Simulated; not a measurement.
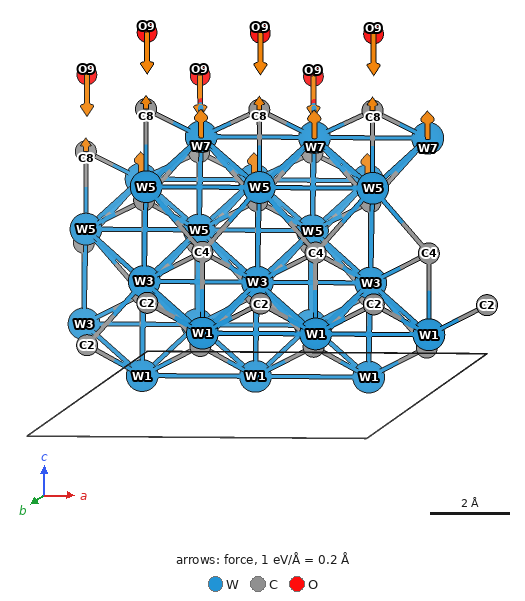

Starting geometry of a slab of composition W4C4O (cut from the P-6m2 phase) with the computed forces as orange arrows. A ball-and-stick model of the 3 × 2 repeat of the cell, outlined in the plane, without the vacuum, seen from a free direction.

Case: O put at a bridge C-W site. The slab is the (1 0 1) face of WC with O on it. 4 atoms are held fixed.

The calculation used DFT PBEsol, scalar-relativistic, plane waves, PAW. (plane-wave cutoff 420 eV; k-point mesh 11 × 8 × 1; occupations gaussian; smearing width 0.1 eV; no spin polarisation; dipole correction; atoms relaxed in a fixed cell; force threshold 0.03 eV/Å; at most 70 steps)

### What follows when this structure is relaxed?

It isn't relaxed: the largest force vector, on the O atom, is 5.91 eV/Å. The final displacements follow the starting forces only in part (cosine between the two patterns 0.65). Over 7 accepted moves (9 points after the start) the energy falls by 3.185 eV per cell of the calculation. The largest force component goes from 5.9 to 0.018 eV/Å. The line search rejected the trial steps at points 7, 8 of the run, counted from 0. The atom that moves furthest is the O atom (0.73 Å at 29° to the normal (−c side)). By element the largest moves are O 0.73 Å, C 0.18 Å, W 0.12 Å. The cell stays as it was. Among the contacts that change: C–O 2.053 → 1.371 Å, O–W 2.290 → 1.926 Å, C–W 2.127 → 2.252 Å, W–W 2.854 → 2.943 Å. New bonds form, among them: C–O (2.05 → 1.37 Å). Among the angles between lasting bonds that change: W–C–W 79.0° → 72.9°, W–C–W 81.8° → 85.8°, W–C–W 134.9° → 132.0°. Cost: 2.8 min on 2 threads of Intel(R) Xeon(R) 6975P-C (Granite Rapids), with other jobs on the host, peak memory 0.83 GiB.

Limits of the set-up: the periodic images lie only 2.9 Å apart, so the values are limited by the cell's size.
